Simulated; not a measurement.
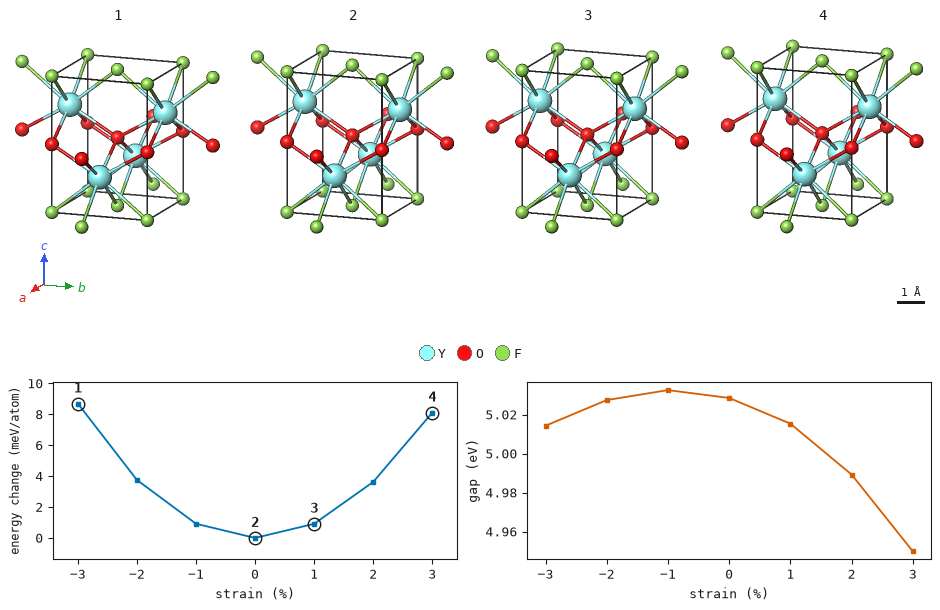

Members of a series of calculations on crystalline YOF (set up in P4/nmm), marked on the first curve. A ball-and-stick model of the cell of the calculation, seen slightly off an axis.

Computed with DFT PBEsol, scalar-relativistic, plane waves, PAW. Settings: plane-wave cutoff 420 eV; k-point mesh 6 × 6 × 4; occupations gaussian; smearing width 0.02 eV; no spin polarisation.

**Describe the series.**

Uniaxial strain along c; a, b and atoms relaxed. 1 (strain −3.0 %): energy change 8.7 meV/atom, volume 12.88 Å³ per atom, gap 5.01 eV. 2 (strain 0.0 %): energy change 0.0 meV/atom, volume 13.12 Å³ per atom, gap 5.03 eV. 3 (strain 1.0 %): energy change 0.9 meV/atom, volume 13.20 Å³ per atom, gap 5.02 eV. 4 (strain 3.0 %): energy change 8.1 meV/atom, volume 13.38 Å³ per atom, gap 4.95 eV. The rest compares 1 with 4. Cell: a = b 3.833 → 3.791 Å (−1.1 %), c 5.259 → 5.584 Å (+6.2 %). Volume +3.9 %. Some distances before and after: F–Y 2.442 → 2.492 Å, O–Y 2.218 → 2.230 Å.

Wall time of the runs with 6 atoms in the input, where recorded: PBEsol single point, 5.8 s on one thread of Intel Xeon at 2.7 GHz; PBEsol cell relaxation (6 runs), 4.9 to 8.6 s each on one thread of AMD EPYC 9R45 (Zen 5). This isn't a like-for-like benchmark. The hosts were shared with other jobs. The program was a development build.
